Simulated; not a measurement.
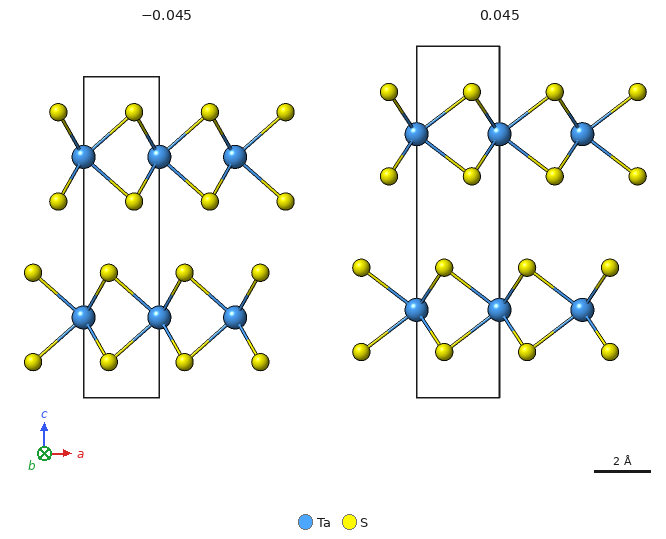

A crystal of TaS$_{2}$ (set up in P6_3/mmc), under equal strain along all axes (cell held, atoms relaxed), with energies (extrapolated to zero smearing) counted from the relaxed crystal, which is the row at zero. The picture shows the first and the last member. The picture is a ball-and-stick view of the cell of the calculation, repeated 2 × 1 × 1 with one cell outlined, seen along the b axis.

Computed with an electronic-structure code: DFT PBEsol, scalar-relativistic, plane waves, PAW. Settings: plane-wave cutoff 420 eV; k-point mesh 12 × 12 × 4; occupations gaussian; smearing width 0.1 eV; no spin polarisation; atoms relaxed in a fixed cell; force threshold 0.008 eV/Å.

```csv
strain,energy (meV/atom),a (Å),c (Å)
−0.045,75.95,3.145,11.546
−0.03,32.75,3.195,11.728
−0.015,7.83,3.244,11.909
0.0,0.00,3.293,12.090
0.015,7.70,3.343,12.272
0.03,?,?,?
0.045,62.98,3.442,12.634
```

Q: One row is withheld. What does the calculation give there?

A: A parabola through three neighbouring rows (0.0, 0.015, 0.045) gives, with Lagrange weights, (−0.3333)(0.00) + (1.0000)(7.70) + (0.3333)(62.98) = 28.69 meV/atom. The calculation gives 29.22 meV/atom (a = 3.392 Å, c = 12.453 Å). The estimate is 0.53 meV/atom too low. From the first member to the last: Ta–Ta 3.145 → 3.442 Å, S–Ta 2.425 → 2.499 Å.

The whole series:

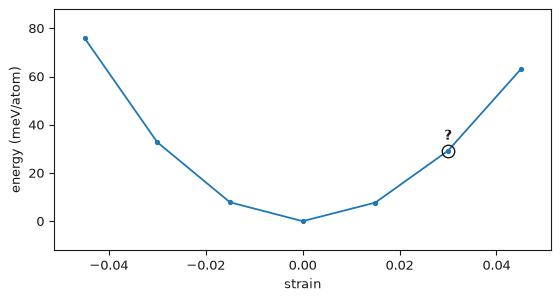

Wall-clock times with 6 atoms in the input, where recorded: PBEsol single point, 6.9 s on one thread of Intel Xeon 6975P-C (Granite Rapids); PBEsol relaxation (6 runs), 31 to 43 s each on one thread of Arm Neoverse V2. Launch command: `dft run input.yaml --threads 1 --pin off --max-ram 2560MiB --backend cpu --events-out ev --progress --plain --runs-dir out`. This isn't a like-for-like benchmark. The hosts were shared with other jobs. The program was a development build.
